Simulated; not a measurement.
TaF3

Input file:

```
crystal:
  lattice:
    - [4.1570241168, 0.0, 0.0]
    - [0.0, 4.1570241168, 0.0]
    - [0.0, 0.0, 4.1570241168]
  atoms:
    - { symbol: Ta, position: [0.0, 0.0, 0.0] }
    - { symbol: F, position: [0.5, 0.0, 0.0] }
    - { symbol: F, position: [0.0, 0.5, 0.0] }
    - { symbol: F, position: [0.0, 0.0, 0.5] }
basis:
  ecutwfc: 420
kpoints:
  mp_grid: { grid: [14, 14, 14] }
hamiltonian:
  xc: pbesol
scf:
  occupations: { method: gaussian, width: 0.1 }
output:
  forces: true
  stress: true
  eigenvalues: true
  write_density: true
  write_potential: true
  elf: true
  volumetric_format: npy
```

Run with:

```sh
dft run input.yaml --threads 1 --pin off --max-ram 2560MiB --backend cpu --events-out ev --progress --plain --runs-dir out
```

Below, planes, directions and counts refer to the conventional cell (a = 4.16 Å, b = 4.16 Å, c = 4.16 Å, α = 90.00°, β = 90.00°, γ = 90.00°).

Space group Pm-3m; changed on purpose from its base cell (equal strain along all axes, cell held, atoms relaxed: +2.0 %); computed pressure about −6 GPa in this cell.

All numbers below come from an electronic-structure code, DFT PBEsol, scalar-relativistic, plane waves, PAW.

Question: What can the converged valence pseudo-density and electron localisation function tell about the bonding?

Answer: Ta–F (2.08 Å): ρ at the midpoint is about 0.55 e/Å³; the ELF peaks at about 0.80 in the valence shell of F, 0.6 Å from its nucleus, and drops to about 0.10 between the two atoms (no localised pair shows between them).

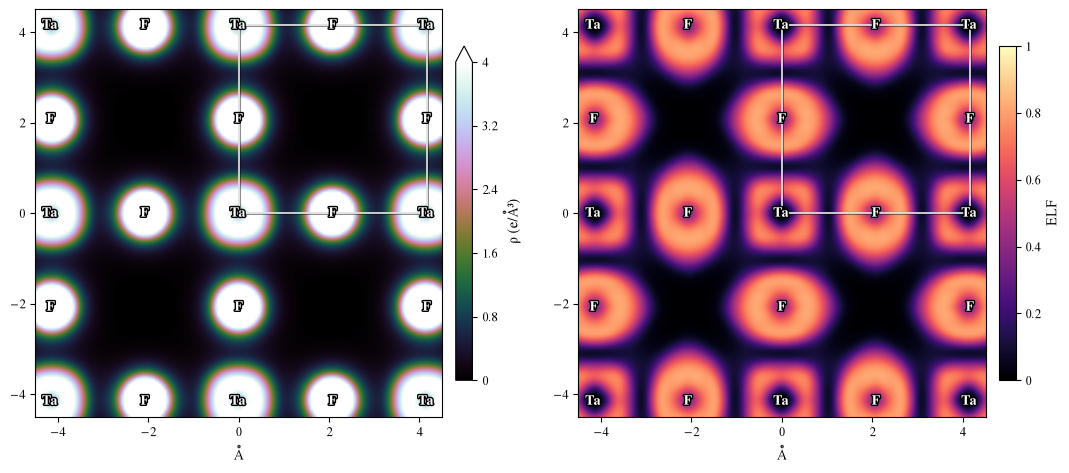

Computed valence pseudo-density and electron localisation function on the (100) plane of the conventional cell, in this order. 

Core electrons are frozen (PAW), and the valence fields are smoothed inside the atomic spheres.

The PBEsol single point behind this (4 atoms in its input) took 13 s on one thread of Arm Neoverse V1, with a peak memory of 0.41 GiB. The host was shared, and the program was a development build.
